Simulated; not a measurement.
**TlSe: density, localisation and related maps**

Input

```
crystal:
  lattice:
    - [-4.0111784266, 4.0111784266, 3.5140642197]
    - [4.0111784266, -4.0111784266, 3.5140642197]
    - [4.0111784266, 4.0111784266, -3.5140642197]
  atoms:
    - { symbol: Tl, position: [0.75, 0.75, 0.0] }
    - { symbol: Tl, position: [0.25, 0.25, 0.0] }
    - { symbol: Tl, position: [0.75, 0.25, 0.5] }
    - { symbol: Tl, position: [0.25, 0.75, 0.5] }
    - { symbol: Se, position: [0.1801853931, 0.6801853931, 0.8603707863] }
    - { symbol: Se, position: [0.3198146069, 0.1801853931, 0.5] }
    - { symbol: Se, position: [0.6801853931, 0.8198146069, 0.5] }
    - { symbol: Se, position: [0.8198146069, 0.3198146069, 0.1396292137] }
kpoints:
  mp_grid: { grid: [6, 6, 6] }
  band_path:
    path:
      - [[0.0, 0.0, 0.0], [-9.596563363915e-18, 9.596563363915e-18, 0.5], [-0.5, 0.5, 0.5], [0.0, 0.0, 0.0], [0.4418736931922, 0.4418736931922, -0.4418736931922]]
      - [[-0.4418736931922, 0.5581263068078, 0.4418736931922], [-0.5, 0.5, 0.5]]
      - [[-9.596563363915e-18, 9.596563363915e-18, 0.5], [0.25, 0.25, 0.25], [9.478030900489e-18, 0.5, -9.478030900489e-18], [0.0, 0.0, 0.0]]
    npoints: 10
hamiltonian:
  xc: pbe
scf:
  occupations: { method: fermi_dirac, width: 0.02 }
  n_extra_bands: 6
output:
  forces: true
  stress: true
  eigenvalues: true
  write_density: true
  write_potential: true
  elf: true
  volumetric_format: npy
```

Run with:

```sh
dft run input.yaml --threads 2 --pin off --max-ram 29491MiB --backend cpu --events-out ev --progress --plain --runs-dir out
```

Below, planes, directions and counts refer to the conventional cell (a = 8.02 Å, b = 8.02 Å, c = 7.03 Å, α = 90.00°, β = 90.00°, γ = 90.00°).

Space group I4/mcm; a structure from a database of computed crystals, not necessarily the ambient phase; started from the database structure prototype, which need not be the ambient phase; computed pressure about 2 GPa in this cell.

These are results of DFT, PBE, plane waves, PAW, not measurements.

The density is the valence pseudo-density of a PAW calculation; it isn't the true density close to the nuclei.

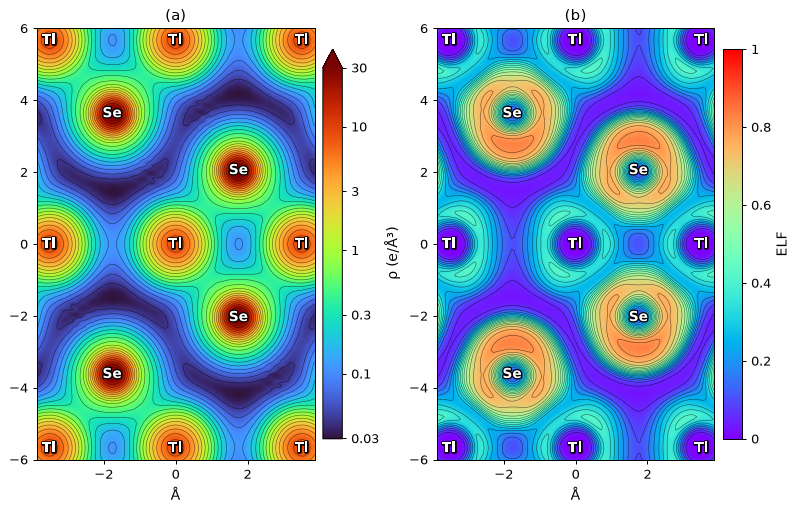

Figure 1. (a) valence pseudo-density; (b) electron localisation function on the (11̄0) plane of the conventional cell.

> What does the map show?

- The section cuts through Tl and Se sites.
- Tl–Se (2.70 Å): ρ is about 0.4 e/Å³ halfway; the ELF is about 0.40 at the midpoint and 0.25 at its lowest between the atoms.
- Between the atoms the lowest density in this plane is 0.03 e/Å³.

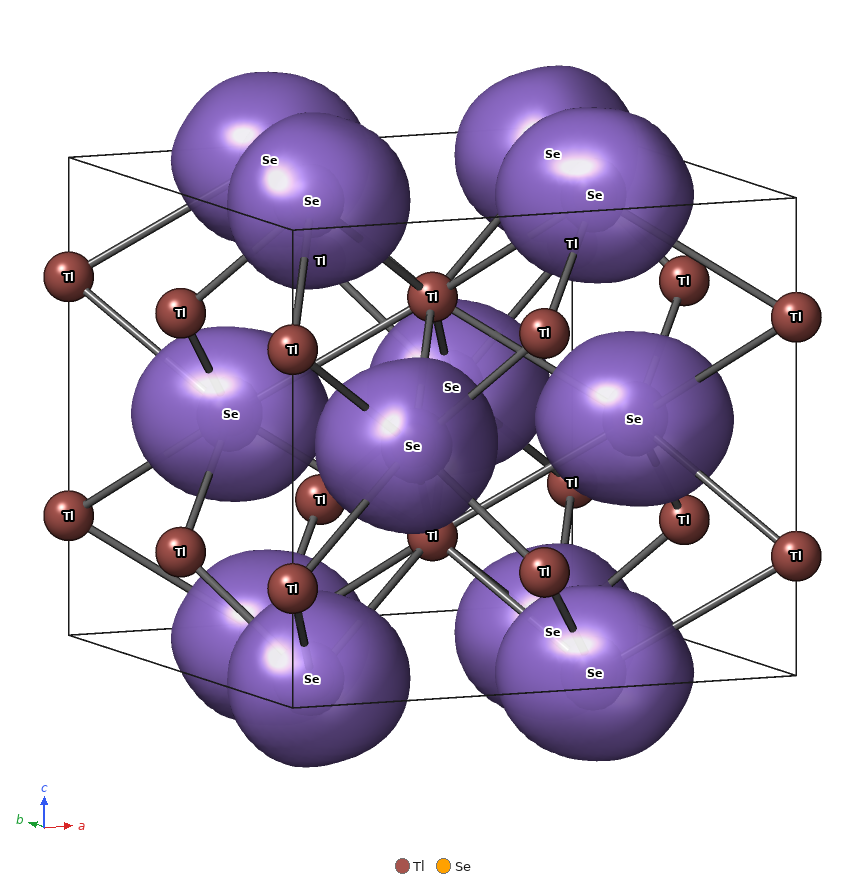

Figure 2. Isosurface of the electron localisation function at 0.6 (purple), seen slightly off an axis. Core shells and regions of very low density are left out. Sticks mark near contacts.

> Describe the localisation domains.

The ELF exceeds this value in eight regions wrapped around Se (the valence shell of each), counted in one cell of 16 atoms. Any copies at cell faces, edges or corners count once.

Cost: the PBE band structure behind this (8 atoms in its input) took 20 s on 2 threads of AMD EPYC 7R13 (Zen 3), with a peak memory of 1.1 GiB. The host was shared, so the time is rough. The program was a development build.
